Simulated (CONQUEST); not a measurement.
## Run report: MgSe, single-point calculation at one volume of an equation of state

MgSe (4 atoms in the cell), computed with Kohn-Sham DFT of a periodic cell, B86bPBE, PseudoDojo NC PBE, no spin polarisation (CONQUEST 1.3).

The structure derives from an entry of the Crystallography Open Database. It belongs to a series of runs on one base structure; here: volume scaled by 1.06.

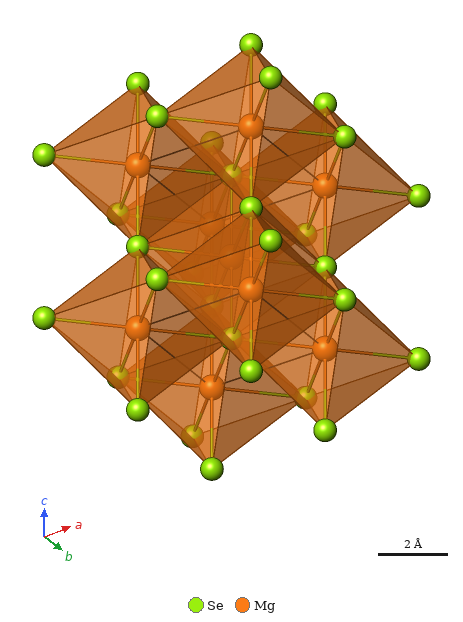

*The structure (polyhedral view of the cell of the calculation, seen at an oblique angle; polyhedra are completed across the faces of the cell).*

Input
```
IO.Title MgSe
IO.Coordinates coords.dat
IO.FractionalAtomicCoords F
IO.Iprint 2
IO.Iprint_init 1
General.NumberOfSpecies 2
General.PseudopotentialType hamann
General.FunctionalType -105130
General.DifferentFunctional T
AtomMove.TypeOfRun static
AtomMove.FullStress T
Grid.PointsAlongX 36
Grid.PointsAlongY 36
Grid.PointsAlongZ 48
DM.SolutionMethod diagon
Diag.MPMesh T
Diag.GammaCentred T
Diag.MPMeshX 5
Diag.MPMeshY 5
Diag.MPMeshZ 4
Diag.kT 0.00099223
minE.SCTolerance 1e-6
SC.MaxIters 100
IO.AtomChargeOutput T
%block ChemicalSpeciesLabel
1 78.960 Se
2 24.310 Mg
%endblock
```

Command:
```bash
Conquest
```

Output
```
Simulation cell dimensions:     7.4267 a0 x     7.4267 a0 x    10.5029 a0

      Atomic coordinates (a0)
         Atom         X         Y         Z  Species
            1    0.0000    0.0000    5.2515        1
            2    3.7133    3.7133    0.0000        1
            3    0.0000    0.0000    0.0000        2
            4    3.7133    3.7133    5.2515        2

         Monkhorst-Pack mesh:   5 x   5 x   4 gamma-centred
        This calculation includes non-local pseudopotentials,
         with a maximum core radius of      9.03060065

    Job title: MgSe
    Job to be run: static calculation

    Ground state search:
      Support functions represented with PAO basis
      1:1 PAO to SF mapping
      Non-spin-polarised electrons
      Solving for the K matrix using diagonalisation
      Using Fermi-Dirac smearing

    Integration grid size:     36 x   36 x   48

    Integration grid spacing:  0.206 a0 x 0.206 a0 x 0.219 a0

    Number of species:  2
    --------------------------------------------------------
    |   #  mass (au)  Charge (e)  SF Rad (a0)  NSF  Label  |
    --------------------------------------------------------
    |   1     78.960      16.000        6.783   18  Se     |
    |   2     24.310      10.000        9.409    9  Mg     |
    --------------------------------------------------------
          SCF tolerance:                 0.00000100
          SCF iterations:               100

    LibXC version:  6. 2. 2
    Using the GGA functional Becke 86 with modified gradient correction
    Using the GGA functional Perdew, Burke & Ernzerhof

           radial cut-off to be used is taken to be max PAO cut-off radius for this species:    6.366323

           greatest ang. mom. for making density from PAOs:  2

           radial cut-off to be used is taken to be max PAO cut-off radius for this species:    9.030601

           greatest ang. mom. for making density from PAOs:  1
    Minimum blocs/proc is      972. Maximum blocs/proc is      972
    set_atom_dens: In set_atomic_density, electrons :      52.000000000000
 matrix_size & matrix_size_padH =           54          54

    Screened ion int: energy:    -274.633520805653 Ha

    new_SC_potl: Starting.  Tolerance:  0.10000E-05

    PulayMixSC: Starting Pulay mixing, A_up =  0.500 A_dn =  0.500
    PulayMixSC: Spin non-polarised calculation.
          Harris-Foulkes Energy            :      -361.625772653239721 Ha
          (TS=0 as O(N) or entropic contribution is negligible)
          DFT Total Energy                 :      -361.584291702695168 Ha
          Total number of electrons        :        52.000000000001634
    PulayMixSC: Pulay iteration     1 residual:              0.17225E-02
          Harris-Foulkes Energy            :      -361.602043821412622 Ha
          (TS=0 as O(N) or entropic contribution is negligible)
          DFT Total Energy                 :      -361.600336128361505 Ha
          Total number of electrons        :        52.000011653960136
    PulayMixSC: Pulay iteration     2 residual:              0.57826E-03
          Harris-Foulkes Energy            :      -361.600718689196071 Ha
          (TS=0 as O(N) or entropic contribution is negligible)
          DFT Total Energy                 :      -361.600568603230954 Ha
          Total number of electrons        :        52.000018396703048
    PulayMixSC: Pulay iteration     3 residual:              0.21304E-03
          Harris-Foulkes Energy            :      -361.600593260171081 Ha
          (TS=0 as O(N) or entropic contribution is negligible)
          DFT Total Energy                 :      -361.600593512882085 Ha
          Total number of electrons        :        52.000022455943039
    PulayMixSC: Pulay iteration     4 residual:              0.29426E-04
          Harris-Foulkes Energy            :      -361.600593702615015 Ha
          (TS=0 as O(N) or entropic contribution is negligible)
          DFT Total Energy                 :      -361.600593687942364 Ha
          Total number of electrons        :        52.000022937820262
    PulayMixSC: Pulay iteration     5 residual:              0.16267E-05
          Harris-Foulkes Energy            :      -361.600593701391290 Ha
          (TS=0 as O(N) or entropic contribution is negligible)
          DFT Total Energy                 :      -361.600593688527113 Ha
          Total number of electrons        :        52.000022935638349
    PulayMixSC: Pulay iteration     6 residual:              0.88484E-06
    PulayMixSC: Reached SCF tolerance of  0.88484E-06 after      6 iterations
      | Number of electrons      =        52.000023
      |* band energy as 2Tr[K.H] =       -77.676300734765050 Ha
      |  screened ion-ion energy =      -274.633520805653234 Ha
      |  Ha correction           =         0.461699937738067 Ha
      |  XC correction           =        -9.752515871149429 Ha
      |* Harris-Foulkes energy   =      -361.600593701391290 Ha
      |* DFT total energy        =      -361.600593688527113 Ha
      |  estimated accuracy      =        -0.000000012864177 Ha

    force: Forces on atoms (Ha/a0)
    force:  Atom   X              Y              Z
    force:     1  -0.0000000000  -0.0000000000   0.0000000000
    force:     2  -0.0000000000  -0.0000000000  -0.0000000000
    force:     3  -0.0000000000  -0.0000000000  -0.0000000000
    force:     4  -0.0000000000  -0.0000000000   0.0000000000

    force: Maximum force :        0.00000000(Ha/a0) on atom         2 in z direction
    force: Force Residual:        0.00000000 Ha/a0
    force: Total stress:         -0.20805776     0.00000000     0.00000000 GPa
                             0.00000000    -0.20805776     0.00000000
                             0.00000000     0.00000000     0.14400063
    force: Average pressure:      0.09070496 GPa

    force: Finished force
    get_E_and_F: Change in energy during last step of electronic optimisation:  0.12237E-08

    BIBLIOGRAPHY: Please consider citing the following references in the conquest.bib file

    CONQUEST:         Bowler2002pt, Miyazaki2004, Nakata2020
    Basis:            Bowler2019
    DM:               Bowler:2006xr
    Pseudopotentials: Hamann2013, Bowler2019
    XC references from LibXC:
      A. D. Becke.,  J. Chem. Phys. 84, 4524 (1986)
      J. P. Perdew, K. Burke, and M. Ernzerhof.,  Phys. Rev. Lett. 77, 3865 (1996)

    Warnings written to file Conquest_warnings; please check
```

File coords.dat
```
    7.4266907416     0.0000000000     0.0000000000
    0.0000000000     7.4266907416     0.0000000000
    0.0000000000     0.0000000000    10.5029267710
4
  0.0000000000   0.0000000000   5.2514633855 1 T T T
  3.7133453708   3.7133453708   0.0000000000 1 T T T
  0.0000000000   0.0000000000   0.0000000000 2 T T T
  3.7133453708   3.7133453708   5.2514633855 2 T T T
```

Key numbers

| quantity | value |
| --- | --- |
| outcome | converged |
| space group (tolerance 0.01 Å) | Fm-3m (225) |
| electrons treated | 52 |
| free energy | −9839.6534 eV |
| Fermi energy | −4.767 eV |
| gap on the k-point mesh | 1.62 eV |
| pressure | 0.09 GPa |
| largest force (length of the vector) | under 0.001 eV/Å |
| hardware | 1 thread of Intel Xeon (Sapphire Rapids), 16 GiB of memory available, shared host |
| wall time | 28 s |
| peak memory | 0.51 GiB |

Remarks

Further notes kept with the run: read_and_write: Functional in input file differs to pseudopotential but proceeding: -105130 101. Points of doubt noted for this run: potential of other functional.
